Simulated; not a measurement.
Given this structure:

```yaml
crystal:
  lattice:
    - [5.70869, 0.00000, 0.00000]
    - [0.00000, 5.70869, 0.00000]
    - [0.00000, 0.00000, 5.70869]
  atoms:
    - { symbol: Al, position: [0.00000, 0.00000, 0.00000] }
    - { symbol: Cu, position: [0.50000, 0.00000, 0.00000] }
    - { symbol: Cu, position: [0.25000, 0.75000, 0.75000] }
    - { symbol: Cu, position: [0.25000, 0.25000, 0.75000] }
    - { symbol: Al, position: [0.00000, 0.50000, 0.50000] }
    - { symbol: Cu, position: [0.50000, 0.50000, 0.50000] }
    - { symbol: Cu, position: [0.25000, 0.25000, 0.25000] }
    - { symbol: Cu, position: [0.25000, 0.75000, 0.25000] }
    - { symbol: Al, position: [0.50000, 0.00000, 0.50000] }
    - { symbol: Cu, position: [0.00000, 0.00000, 0.50000] }
    - { symbol: Cu, position: [0.75000, 0.75000, 0.25000] }
    - { symbol: Cu, position: [0.75000, 0.25000, 0.25000] }
    - { symbol: Al, position: [0.50000, 0.50000, 0.00000] }
    - { symbol: Cu, position: [0.00000, 0.50000, 0.00000] }
    - { symbol: Cu, position: [0.75000, 0.25000, 0.75000] }
    - { symbol: Cu, position: [0.75000, 0.75000, 0.75000] }
```

Say what kind of structure these coordinates give.

Answer. The structure is one of AlCu$_{3}$. The structure has Fm-3m (No. 225) symmetry and a face-centred cubic lattice. Among the common structure types it is D0₃ (BiF₃ or Fe₃Al type). Counting shared atoms by their share gives 4 Al, 12 Cu, or 16 atoms. Al bonds to eight Cu in a cubic arrangement at 2.47 Å. Cu takes two kinds of site: 4b with eight Cu in a cubic arrangement at 2.47 Å; 8c with four Al and four Cu in a cubic arrangement (2.47 Å to Al, 2.47 Å to Cu). Some metal-metal contacts may not be counted. The bonds build a three-dimensional framework.

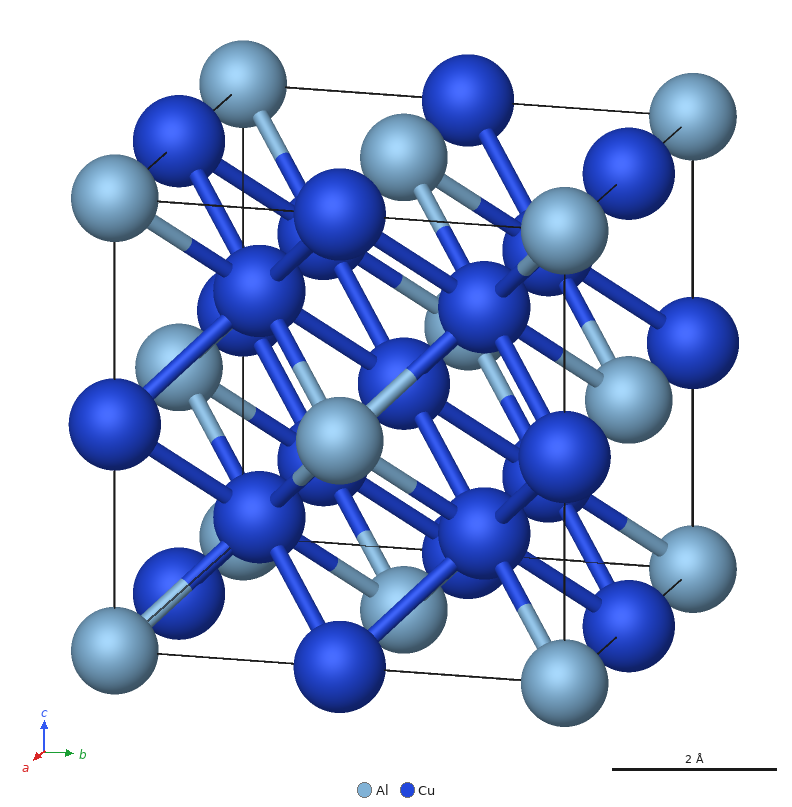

Drawn in the ball-and-stick manner and seen slightly off an axis. Thin lines show the conventional unit cell, with boundary atoms drawn in all their periodic places.

Provenance: a structure listed in the Materials Project. The cell was then strained or its atoms displaced on purpose. A calculation with the program used it as input.

At this level of theory the cell isn't at rest (compressed, at 5 GPa), so its distances can differ from those at equilibrium, the more so the softer the solid.

A run of the PBEsol single point behind this (4 atoms in its input) needed 5.5 s (wall time) on one thread of Arm Neoverse V2, with a peak memory of 0.36 GiB. The command was `dft run input.yaml --threads 1 --pin off --max-ram 2560MiB --backend cpu --events-out ev --progress --plain --runs-dir out`. The host was shared, and the program was a development build.
